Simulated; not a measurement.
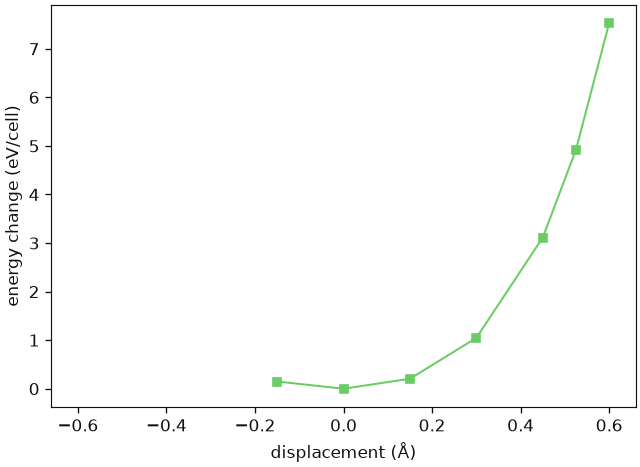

Plotted: energy change against displacement for HfO₂, space group P4_2/nmc (No. 137).

Starting cell:
```yaml
crystal:
  lattice:
    - [3.55802, 0.00000, 0.00000]
    - [0.00000, 3.55802, 0.00000]
    - [0.00000, 0.00000, 5.17186]
  atoms:
    - { symbol: Hf, position: [0.50000, 0.50000, 0.50000] }
    - { symbol: Hf, position: [0.00000, 0.00000, 0.00000] }
    - { symbol: O, position: [0.00000, 0.50000, 0.69721] }
    - { symbol: O, position: [0.50000, 0.00000, 0.80279] }
    - { symbol: O, position: [0.50000, 0.00000, 0.30279] }
    - { symbol: O, position: [0.00000, 0.50000, 0.19721] }
```

How it was computed, with an electronic-structure code: one atom of a crystal moved along a line, all else fixed, by plane-wave density functional theory with PAW datasets, free energies less that of the undisturbed cell; scalar-relativistic. Level: r2SCAN, no spin polarisation.

wave cutoff 500 eV; k mesh 6×6×6; occupations Gaussian; smearing width 0.05 eV; k shift (0, 0, 0) (mesh steps); start as given; moved atom 1; direction (−0.8675, 0, 0.4974) (Cartesian unit vector).

The points at displacement −0.600 Å, −0.450 Å and −0.300 Å are left out of the plot. What values does the calculation give there?

```tsv
displacement (Å)	energy change (eV/cell)
-0.600	2.51
-0.450	1.28
-0.300	0.56
```

Caveats: atoms far too close at some points of the scan; reference crystal is not relaxed.

Cost: 10 of the runs behind this (r2SCAN single point; inputs of 6 atoms) needed 6.2 to 20 s of wall time each (median 8 s), on 2 threads of AMD EPYC 9R45 (Zen 5) or Intel Xeon at 2.5 GHz (Skylake/Cascade Lake). Launch command: `dft run input.yaml --threads 2 --pin off --max-ram 5120MiB --backend cpu --events-out ev --progress --plain --runs-dir out`. The hosts were shared with other jobs. The program was a development build.
